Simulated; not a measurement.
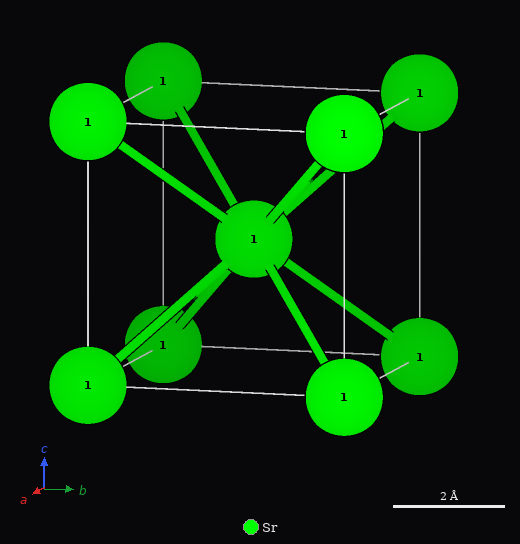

The starting point is a symmetric starting cell of Sr. The picture is a ball-and-stick view of the conventional cell (2 times the calculation's cell), seen slightly off an axis. Lengths and directions refer to the drawn axes.

The calculation used DFT PBE, scalar-relativistic, plane waves, PAW. (plane-wave cutoff 420 eV; k-point mesh 12 × 12 × 12; occupations gaussian; smearing width 0.1 eV; no spin polarisation)

Change: The cell is strained by +13.8 % along [1 −1 −1] and −4.2 % across it (volume +4.5 %), the atoms keeping their fractional coordinates. No relaxation follows. The starting cell wasn't computed here and needn't be at equilibrium, so the pressure needn't be due to the change alone.

Input file:
```yaml
crystal:
  lattice:
    - [-2.760426, 2.760426, 2.760426]
    - [2.469426, -2.469426, 2.178426]
    - [2.469426, 2.178426, -2.469426]
  atoms:
    - { symbol: Sr, position: [0.0, 0.0, 0.0] }
basis:
  ecutwfc: 420
kpoints:
  mp_grid: { grid: [12, 12, 12] }
hamiltonian:
  xc: pbe
scf:
  occupations: { method: gaussian, width: 0.1 }
output:
  forces: true
  stress: true
  eigenvalues: true
```

What is the effect?

The pressure is −0.7 GPa (not all of it need come from the change, since the unchanged cell can be under pressure at this level too). The principal stresses (compression positive) are −2.5 GPa along [1 −1 −1] and 0.2 GPa across it. All forces vanish by symmetry. Among the bonded contacts that change: Sr–Sr 4.200 → 4.116 to 4.781 Å. The space group (tolerance 0.01 Å) goes from Im-3m (No. 229) to R-3m (No. 166).

Drawn alike, the variant:

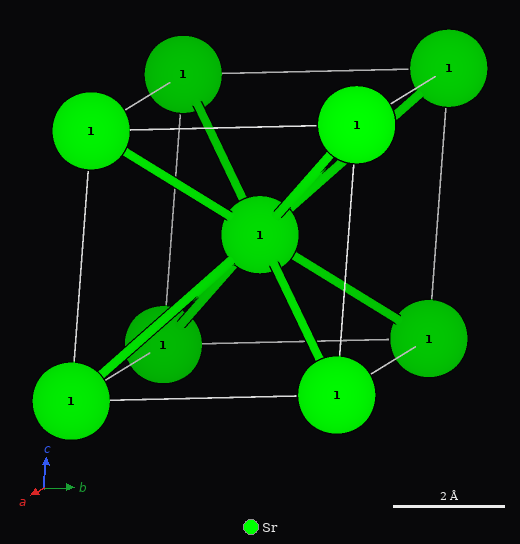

The PBE single point behind this took 7 s of wall time on one thread (processor not recorded). The program was a development build.
